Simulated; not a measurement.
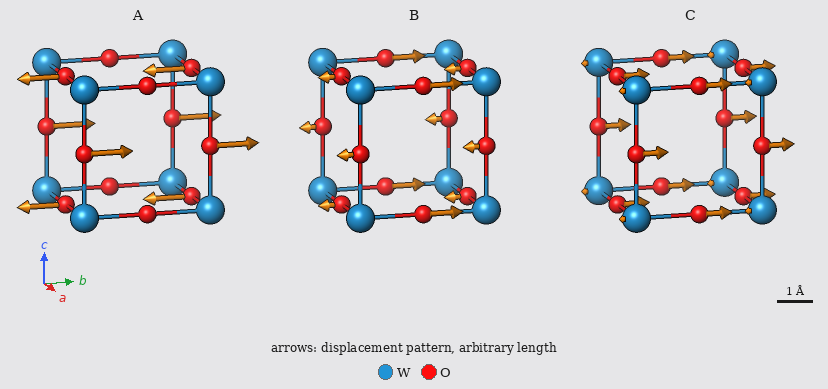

Modes of solid WO3 relaxed at 7 GPa, space group Pm-3m (No. 221), at the zone centre (one member of each degenerate set). The orange arrows are the displacements of the atoms (eigenvector over the root of the mass), of arbitrary overall length and sign. A ball-and-stick model of the cell of the calculation, seen slightly off an axis.

The calculation used an electronic-structure code, DFT PBE, scalar-relativistic, plane waves, PAW.

Frequencies are those without the non-analytic (LO–TO) term.

### Which are infrared-active and which Raman-active?

A is T₂u, silent by symmetry (neither infrared- nor Raman-active) (211 cm⁻¹). B is T₁u, infrared-active by symmetry (593 cm⁻¹). C is T₁u, infrared-active by symmetry (268i cm⁻¹). The crystal has a centre of inversion, so no mode is both.

Run time: the PBE phonon run behind this took 1.8 min on one thread of Intel Xeon Platinum 8259CL (Skylake/Cascade Lake), with a peak memory of 0.95 GiB. The host was shared, and the program was a development build.
